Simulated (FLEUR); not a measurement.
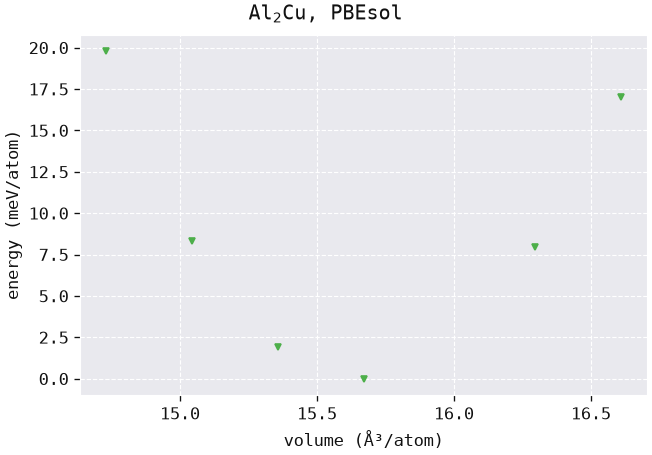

The plot gives the computed energy against volume for Al₂Cu, space group I4/mmm (No. 139).

Cell as given: a = 4.046 Å, b = 4.046 Å, c = 4.046 Å, α = 119.77°, β = 119.77°, γ = 90.41°; 3 atoms.

Calculation (FLEUR MaX-R8.1 (later development tree)): all-electron LAPW DFT, no spin polarisation; energies at scaled volumes of the given cell, shape and fractions fixed, counted from the fit's minimum, third-order Birch-Murnaghan fit. Level: PBEsol.

k mesh 9×9×9; occupations Fermi–Dirac; smearing width 0.05 eV; potentials all electron; program settings basis FLAPW, kmax 4.97 1/bohr.

The point at volume 15.98 Å³/atom is left out of the plot. What does the calculation give there?

```json
{"volume (Å³/atom)": "15.98", "energy (meV/atom)": "2.17"}
```

Keep in mind: the atomic fractions, and in a volume scan the shape, are frozen while scaling, which makes layered, chain and framework solids too stiff.
